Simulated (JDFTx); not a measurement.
**Run report: MoSi₂, geometry relaxation (part 2 of 2)**

The same run, continued: MoSi₂ (3 atoms in the cell); Kohn-Sham DFT of a periodic cell, PBE with D3, PseudoDojo-SR-PBE-0.5-standard, no spin polarisation (JDFTx 1.7.0 (patched build)); cutoff 1088.45 eV, 8×8×8 k-mesh, fermi-dirac of 0.05 eV. The structure derives from an entry of the Crystallography Open Database.

Geometry of the input (Å; fractional positions):
```
-1.6000  1.6000  3.9305
1.6000  -1.6000  3.9305
1.6000  1.6000  -3.9305
Mo 0.0000  0.0000  0.0000
Si 0.6670  0.6670  0.0000
Si 0.3330  0.3330  0.0000
```

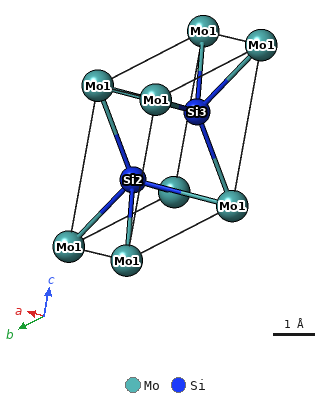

*The geometry at step 3 of the log (ball-and-stick view of the reduced cell, seen at an oblique angle; atoms are numbered from 1 in the order of the input).*

### What the program printed, continued
```
-------- Electronic minimization -----------
Will mix electronic density at each iteration.
	FillingsUpdate:  mu: +0.589973546  nElectrons: 22.000000
	FillingsUpdate:  mu: +0.595034884  nElectrons: 22.000000
SCF: Cycle:  0   F: -76.481995301314427   dF: -1.241e-04   |Residual|: 4.714e-03   |deigs|: 9.105e-05
	FillingsUpdate:  mu: +0.595400142  nElectrons: 22.000000
SCF: Cycle:  1   F: -76.482079706703999   dF: -8.441e-05   |Residual|: 2.239e-03   |deigs|: 8.380e-04
	FillingsUpdate:  mu: +0.595210939  nElectrons: 22.000000
SCF: Cycle:  2   F: -76.482088057571801   dF: -8.351e-06   |Residual|: 7.761e-04   |deigs|: 3.448e-04
	FillingsUpdate:  mu: +0.595198455  nElectrons: 22.000000
SCF: Cycle:  3   F: -76.482090156325242   dF: -2.099e-06   |Residual|: 1.510e-04   |deigs|: 7.140e-05
	FillingsUpdate:  mu: +0.595210393  nElectrons: 22.000000
SCF: Cycle:  4   F: -76.482090248908548   dF: -9.258e-08   |Residual|: 7.449e-05   |deigs|: 2.497e-05
	FillingsUpdate:  mu: +0.595209908  nElectrons: 22.000000
SCF: Cycle:  5   F: -76.482090268099668   dF: -1.919e-08   |Residual|: 2.359e-05   |deigs|: 8.708e-06
	FillingsUpdate:  mu: +0.595208048  nElectrons: 22.000000
SCF: Cycle:  6   F: -76.482090276105708   dF: -8.006e-09   |Residual|: 9.025e-06   |deigs|: 3.230e-05
	FillingsUpdate:  mu: +0.595207946  nElectrons: 22.000000
SCF: Cycle:  7   F: -76.482090277886883   dF: -1.781e-09   |Residual|: 3.396e-06   |deigs|: 1.299e-05
	FillingsUpdate:  mu: +0.595208088  nElectrons: 22.000000
SCF: Cycle:  8   F: -76.482090278696234   dF: -8.094e-10   |Residual|: 7.277e-07   |deigs|: 8.228e-06
	FillingsUpdate:  mu: +0.595208085  nElectrons: 22.000000
SCF: Cycle:  9   F: -76.482090278885579   dF: -1.893e-10   |Residual|: 1.656e-06   |deigs|: 7.336e-06
SCF: Converged (|Delta E|<1.000000e-09 for 2 iters).

Setting wave functions to eigenvectors of Hamiltonian

Computing DFT-D3 correction:
# coordination-number Mo 12.257
# coordination-number Si 8.910 8.910
# diagonal-C6 Mo 337.11
# diagonal-C6 Si 149.77 149.77
EvdW_6 =   -0.017396
EvdW_8 =   -0.022660
# Lattice vectors:
R =
[     -3.01619      3.01619      3.01619  ]
[      3.01619     -3.01619      3.01619  ]
[      7.39415      7.39415     -7.39415  ]
unit cell volume = 269.071

# Strain tensor in Cartesian coordinates:
[  -0.00243745            0            0  ]
[            0  -0.00243745            0  ]
[            0            0  -0.00449929  ]

# Stress tensor in Cartesian coordinates [Eh/a0^3]:
[  1.61961e-05            0            0  ]
[            0  1.61961e-05            0  ]
[            0            0  3.40336e-05  ]

# Ionic positions in cartesian coordinates:
ion Mo   0.000000000000000   0.000000000000000   0.000000000033184 1
ion Si   0.000000000000000  -0.000000000000000   9.840649786204839 1
ion Si  -0.000000000000000   0.000000000000000   4.947649737850267 1

# Forces in Cartesian coordinates:
force Mo   0.000000000000000   0.000000000000000   0.000000000000000 1
force Si   0.000000000000000   0.000000000000000  -0.000769616395162 1
force Si  -0.000000000000000   0.000000000000000   0.000769616395162 1

# Energy components:
   Eewald =      -62.9178730091645591
       EH =       14.9743838605093398
     Eloc =      -52.6563625304961107
      Enl =        9.6672204726816791
     EvdW =       -0.0400557882811570
      Exc =      -13.6017503635853352
 Exc_core =        2.3534657602790894
       KE =       25.7389277425346634
-------------------------------------
     Etot =      -76.4820438555223916
       TS =        0.0000464233631888
-------------------------------------
        F =      -76.4820902788855790

LatticeMinimize: Iter:   2  F: -76.482090278885579  |grad|_K:  2.022e-03  alpha:  1.000e+00  linmin: -2.756e-01

#--- Lowdin population analysis ---
# oxidation-state Mo -0.128
# oxidation-state Si +0.163 +0.163

Computing DFT-D3 correction:
# coordination-number Mo 12.276
# coordination-number Si 8.926 8.926
# diagonal-C6 Mo 337.11
# diagonal-C6 Si 149.77 149.77
EvdW_6 =   -0.017430
EvdW_8 =   -0.022721

-------- Electronic minimization -----------
Will mix electronic density at each iteration.
	FillingsUpdate:  mu: +0.595208085  nElectrons: 22.000000
	FillingsUpdate:  mu: +0.596590154  nElectrons: 22.000000
SCF: Cycle:  0   F: -76.482099897936706   dF: -7.030e-06   |Residual|: 5.982e-04   |deigs|: 1.616e-05
	FillingsUpdate:  mu: +0.596613783  nElectrons: 22.000000
SCF: Cycle:  1   F: -76.482101205505387   dF: -1.308e-06   |Residual|: 2.922e-04   |deigs|: 6.497e-05
	FillingsUpdate:  mu: +0.596590637  nElectrons: 22.000000
SCF: Cycle:  2   F: -76.482101381850313   dF: -1.763e-07   |Residual|: 8.901e-05   |deigs|: 4.286e-05
	FillingsUpdate:  mu: +0.596591307  nElectrons: 22.000000
SCF: Cycle:  3   F: -76.482101415027984   dF: -3.318e-08   |Residual|: 2.055e-05   |deigs|: 8.401e-06
	FillingsUpdate:  mu: +0.596592301  nElectrons: 22.000000
SCF: Cycle:  4   F: -76.482101418411958   dF: -3.384e-09   |Residual|: 9.520e-06   |deigs|: 3.544e-06
	FillingsUpdate:  mu: +0.596591696  nElectrons: 22.000000
SCF: Cycle:  5   F: -76.482101419626034   dF: -1.214e-09   |Residual|: 2.189e-06   |deigs|: 7.153e-06
	FillingsUpdate:  mu: +0.596591706  nElectrons: 22.000000
SCF: Cycle:  6   F: -76.482101419943007   dF: -3.170e-10   |Residual|: 1.739e-06   |deigs|: 4.574e-06
	FillingsUpdate:  mu: +0.596591624  nElectrons: 22.000000
SCF: Cycle:  7   F: -76.482101420077868   dF: -1.349e-10   |Residual|: 6.553e-07   |deigs|: 3.835e-06
SCF: Converged (|Delta E|<1.000000e-09 for 2 iters).

Setting wave functions to eigenvectors of Hamiltonian

Computing DFT-D3 correction:
# coordination-number Mo 12.276
# coordination-number Si 8.926 8.926
# diagonal-C6 Mo 337.11
# diagonal-C6 Si 149.77 149.77
EvdW_6 =   -0.017430
EvdW_8 =   -0.022721
# Lattice vectors:
R =
[     -3.01479      3.01479      3.01479  ]
[      3.01479     -3.01479      3.01479  ]
[      7.38637      7.38637     -7.38637  ]
unit cell volume = 268.537

# Strain tensor in Cartesian coordinates:
[  -0.00290248            0            0  ]
[            0  -0.00290248            0  ]
[            0            0  -0.00554633  ]

# Stress tensor in Cartesian coordinates [Eh/a0^3]:
[  3.68037e-06            0            0  ]
[            0  3.68037e-06            0  ]
[            0            0  1.06586e-05  ]

# Ionic positions in cartesian coordinates:
ion Mo   0.000000000000000   0.000000000000000   0.000000000033149 1
ion Si   0.000000000000000  -0.000000000000000   9.827816741564581 1
ion Si   0.000000000000000  -0.000000000000000   4.944928840475522 1

# Forces in Cartesian coordinates:
force Mo   0.000000000000000   0.000000000000000   0.000000000000000 1
force Si   0.000000000000000  -0.000000000000000  -0.000157593940082 1
force Si   0.000000000000000   0.000000000000000   0.000157593940082 1

# Energy components:
   Eewald =      -62.9573550110137390
       EH =       14.9625838333926637
     Eloc =      -52.6106898924739070
      Enl =        9.6681607441416944
     EvdW =       -0.0401509990026755
      Exc =      -13.6047495782374970
 Exc_core =        2.3534657700243771
       KE =       25.7466787819697736
-------------------------------------
     Etot =      -76.4820563511993186
       TS =        0.0000450688785502
-------------------------------------
        F =      -76.4821014200778677

LatticeMinimize: Iter:   3  F: -76.482101420077868  |grad|_K:  5.400e-04  alpha:  1.000e+00  linmin: -3.961e-01

#--- Lowdin population analysis ---
# oxidation-state Mo -0.130
# oxidation-state Si +0.164 +0.164

Computing DFT-D3 correction:
# coordination-number Mo 12.280
# coordination-number Si 8.930 8.930
# diagonal-C6 Mo 337.11
# diagonal-C6 Si 149.77 149.77
EvdW_6 =   -0.017439
EvdW_8 =   -0.022738

-------- Electronic minimization -----------
Will mix electronic density at each iteration.
	FillingsUpdate:  mu: +0.596591624  nElectrons: 22.000000
	FillingsUpdate:  mu: +0.596963916  nElectrons: 22.000000
SCF: Cycle:  0   F: -76.482102209817285   dF: -5.125e-07   |Residual|: 1.124e-04   |deigs|: 2.975e-06
	FillingsUpdate:  mu: +0.596962646  nElectrons: 22.000000
SCF: Cycle:  1   F: -76.482102259317188   dF: -4.950e-08   |Residual|: 5.489e-05   |deigs|: 5.589e-06
	FillingsUpdate:  mu: +0.596958882  nElectrons: 22.000000
SCF: Cycle:  2   F: -76.482102267446464   dF: -8.129e-09   |Residual|: 1.142e-05   |deigs|: 7.521e-06
	FillingsUpdate:  mu: +0.596959669  nElectrons: 22.000000
SCF: Cycle:  3   F: -76.482102268617552   dF: -1.171e-09   |Residual|: 5.211e-06   |deigs|: 2.285e-06
	FillingsUpdate:  mu: +0.596959707  nElectrons: 22.000000
SCF: Cycle:  4   F: -76.482102268902835   dF: -2.853e-10   |Residual|: 2.017e-06   |deigs|: 1.882e-06
	FillingsUpdate:  mu: +0.596959640  nElectrons: 22.000000
SCF: Cycle:  5   F: -76.482102268989863   dF: -8.703e-11   |Residual|: 5.068e-07   |deigs|: 4.215e-06
SCF: Converged (|Delta E|<1.000000e-09 for 2 iters).

Setting wave functions to eigenvectors of Hamiltonian

Computing DFT-D3 correction:
# coordination-number Mo 12.280
# coordination-number Si 8.930 8.930
# diagonal-C6 Mo 337.11
# diagonal-C6 Si 149.77 149.77
EvdW_6 =   -0.017439
EvdW_8 =   -0.022738
# Lattice vectors:
R =
[     -3.01449      3.01449      3.01449  ]
[      3.01449     -3.01449      3.01449  ]
[      7.38387      7.38387     -7.38387  ]
unit cell volume = 268.393

# Strain tensor in Cartesian coordinates:
[  -0.00300191            0            0  ]
[            0  -0.00300191            0  ]
[            0            0  -0.00588325  ]

# Stress tensor in Cartesian coordinates [Eh/a0^3]:
[  6.09121e-07            0            0  ]
[            0  6.09121e-07            0  ]
[            0            0  3.54595e-06  ]

# Ionic positions in cartesian coordinates:
ion Mo   0.000000000000000   0.000000000000000   0.000000000033137 1
ion Si   0.000000000000000  -0.000000000000000   9.824045338738394 1
ion Si   0.000000000000000  -0.000000000000000   4.943695261524591 1

# Forces in Cartesian coordinates:
force Mo   0.000000000000000  -0.000000000000000  -0.000000000000000 1
force Si   0.000000000000000   0.000000000000000  -0.000036885429354 1
force Si  -0.000000000000000  -0.000000000000000   0.000036885429354 1

# Energy components:
   Eewald =      -62.9686566880667797
       EH =       14.9587654324470378
     Eloc =      -52.5970796669938707
      Enl =        9.6684160926090748
     EvdW =       -0.0401770306782041
      Exc =      -13.6055596456622698
 Exc_core =        2.3534657728124500
       KE =       25.7487682249089289
-------------------------------------
     Etot =      -76.4820575086236261
       TS =        0.0000447603662339
-------------------------------------
        F =      -76.4821022689898626

LatticeMinimize: Iter:   4  F: -76.482102268989863  |grad|_K:  1.600e-04  alpha:  1.000e+00  linmin: -5.454e-01

#--- Lowdin population analysis ---
# oxidation-state Mo -0.131
# oxidation-state Si +0.164 +0.164

Computing DFT-D3 correction:
# coordination-number Mo 12.281
# coordination-number Si 8.932 8.932
# diagonal-C6 Mo 337.11
# diagonal-C6 Si 149.77 149.77
EvdW_6 =   -0.017442
EvdW_8 =   -0.022742

-------- Electronic minimization -----------
Will mix electronic density at each iteration.
	FillingsUpdate:  mu: +0.596959640  nElectrons: 22.000000
	FillingsUpdate:  mu: +0.597055989  nElectrons: 22.000000
SCF: Cycle:  0   F: -76.482102341501374   dF: -4.224e-08   |Residual|: 2.464e-05   |deigs|: 2.843e-06
	FillingsUpdate:  mu: +0.597056177  nElectrons: 22.000000
SCF: Cycle:  1   F: -76.482102351456462   dF: -9.955e-09   |Residual|: 2.085e-05   |deigs|: 1.877e-06
	FillingsUpdate:  mu: +0.597054807  nElectrons: 22.000000
SCF: Cycle:  2   F: -76.482102352493243   dF: -1.037e-09   |Residual|: 1.008e-05   |deigs|: 2.927e-06
	FillingsUpdate:  mu: +0.597054292  nElectrons: 22.000000
SCF: Cycle:  3   F: -76.482102352711749   dF: -2.185e-10   |Residual|: 3.183e-06   |deigs|: 1.636e-06
	FillingsUpdate:  mu: +0.597054656  nElectrons: 22.000000
SCF: Cycle:  4   F: -76.482102352773040   dF: -6.129e-11   |Residual|: 1.185e-06   |deigs|: 1.446e-06
SCF: Converged (|Delta E|<1.000000e-09 for 2 iters).

Setting wave functions to eigenvectors of Hamiltonian

Computing DFT-D3 correction:
# coordination-number Mo 12.281
# coordination-number Si 8.932 8.932
# diagonal-C6 Mo 337.11
# diagonal-C6 Si 149.77 149.77
EvdW_6 =   -0.017442
EvdW_8 =   -0.022742
# Lattice vectors:
R =
[     -3.01445      3.01445      3.01445  ]
[      3.01445     -3.01445      3.01445  ]
[      7.38298      7.38298     -7.38298  ]
unit cell volume = 268.354

# Strain tensor in Cartesian coordinates:
[  -0.00301359            0            0  ]
[            0  -0.00301359            0  ]
[            0            0  -0.00600256  ]

# Stress tensor in Cartesian coordinates [Eh/a0^3]:
[ -4.03725e-08            0            0  ]
[            0 -4.03725e-08            0  ]
[            0            0  1.20747e-06  ]

# Ionic positions in cartesian coordinates:
ion Mo   0.000000000000000   0.000000000000000   0.000000000033133 1
ion Si   0.000000000000000   0.000000000000000   9.822772134084522 1
ion Si   0.000000000000000   0.000000000000000   4.943196100145294 1

# Forces in Cartesian coordinates:
force Mo  -0.000000000000000  -0.000000000000000  -0.000000000000000 1
force Si  -0.000000000000000  -0.000000000000000  -0.000008184746415 1
force Si   0.000000000000000   0.000000000000000   0.000008184746415 1

# Energy components:
   Eewald =      -62.9718336700404606
       EH =       14.9575589902691704
     Eloc =      -52.5931013487786032
      Enl =        9.6684858473895581
     EvdW =       -0.0401840279956938
      Exc =      -13.6057775128121072
 Exc_core =        2.3534657736426188
       KE =       25.7493282623387358
-------------------------------------
     Etot =      -76.4820576859867742
       TS =        0.0000446667862639
-------------------------------------
        F =      -76.4821023527730404

LatticeMinimize: Iter:   5  F: -76.482102352773040  |grad|_K:  5.141e-05  alpha:  1.000e+00  linmin: -6.875e-01
LatticeMinimize: Converged (|Delta F|<1.000000e-06 for 2 iters).

#--- Lowdin population analysis ---
# oxidation-state Mo -0.131
# oxidation-state Si +0.164 +0.164

Dumping 'run.eigStats' ...
	eMin: -1.632166 at state 0 ( [ +0.000000 +0.000000 +0.000000 ] spin 0 )
	HOMO: +0.588847 at state 57 ( [ +0.375000 -0.375000 +0.500000 ] spin 0 )
	mu  : +0.597055
	LUMO: +0.598806 at state 55 ( [ +0.375000 +0.500000 +0.500000 ] spin 0 )
	eMax: +0.904613 at state 58 ( [ +0.500000 +0.500000 +0.500000 ] spin 0 )
	HOMO-LUMO gap: +0.009959
	Optical gap  : +0.015546 at state 55 ( [ +0.375000 +0.500000 +0.500000 ] spin 0 )
Done!
```

### Trajectory as extended XYZ (Å, eV, eV/Å), 6 frames, from step=0 to step=5
```
3
Lattice="-1.6000 1.6000 3.9305 1.6000 -1.6000 3.9305 1.6000 1.6000 -3.9305" Properties=species:S:1:pos:R:3:forces:R:3 step=0 energy=-2081.17492
Mo    0.0000    0.0000    0.0000    0.0000   0.0000   0.0000
Si    0.0000    0.0000    5.2433    0.0000   0.0000  -0.2970
Si    0.0000    0.0000    2.6177    0.0000   0.0000   0.2970
3
Lattice="-1.5992 1.5992 3.9270 1.5992 -1.5992 3.9270 1.5992 1.5992 -3.9270" Properties=species:S:1:pos:R:3:forces:R:3 step=1 energy=-2081.17793
Mo    0.0000    0.0000    0.0000    0.0000   0.0000   0.0000
Si    0.0000    0.0000    5.2356    0.0000   0.0000  -0.2361
Si    0.0000    0.0000    2.6184    0.0000   0.0000   0.2361
3
Lattice="-1.5961 1.5961 3.9128 1.5961 -1.5961 3.9128 1.5961 1.5961 -3.9128" Properties=species:S:1:pos:R:3:forces:R:3 step=2 energy=-2081.18370
Mo    0.0000    0.0000    0.0000    0.0000   0.0000   0.0000
Si    0.0000    0.0000    5.2074    0.0000   0.0000  -0.0396
Si    0.0000    0.0000    2.6182    0.0000   0.0000   0.0396
3
Lattice="-1.5954 1.5954 3.9087 1.5954 -1.5954 3.9087 1.5954 1.5954 -3.9087" Properties=species:S:1:pos:R:3:forces:R:3 step=3 energy=-2081.18400
Mo    0.0000    0.0000    0.0000    0.0000   0.0000   0.0000
Si    0.0000    0.0000    5.2007    0.0000   0.0000  -0.0081
Si    0.0000    0.0000    2.6167    0.0000   0.0000   0.0081
3
Lattice="-1.5952 1.5952 3.9074 1.5952 -1.5952 3.9074 1.5952 1.5952 -3.9074" Properties=species:S:1:pos:R:3:forces:R:3 step=4 energy=-2081.18403
Mo    0.0000    0.0000    0.0000    0.0000   0.0000   0.0000
Si    0.0000    0.0000    5.1987    0.0000   0.0000  -0.0019
Si    0.0000    0.0000    2.6161    0.0000   0.0000   0.0019
3
Lattice="-1.5952 1.5952 3.9069 1.5952 -1.5952 3.9069 1.5952 1.5952 -3.9069" Properties=species:S:1:pos:R:3:forces:R:3 step=5 energy=-2081.18403
Mo    0.0000    0.0000    0.0000    0.0000   0.0000   0.0000
Si    0.0000    0.0000    5.1980    0.0000   0.0000  -0.0004
Si    0.0000    0.0000    2.6158    0.0000   0.0000   0.0004
```

### Key numbers

```csv
quantity,value
outcome,converged
space group (tolerance 0.01 Å),I4/mmm (139)
electrons treated,22
free energy,−2081.1840 eV
Fermi energy,16.247 eV
gap on the k-point mesh,none (metallic)
pressure,−0.01 GPa
final volume,39.77 Å³
largest force (length of the vector) at the end,under 0.001 eV/Å
final cell,"a = 4.511 Å, b = 4.511 Å, c = 4.511 Å, α = 138.59°, β = 138.59°, γ = 60.01°"
hardware,"1 thread of Arm Neoverse V2, 24 GiB of memory available, shared host"
```

### Remarks

Points of doubt noted for this run: coarse mesh.
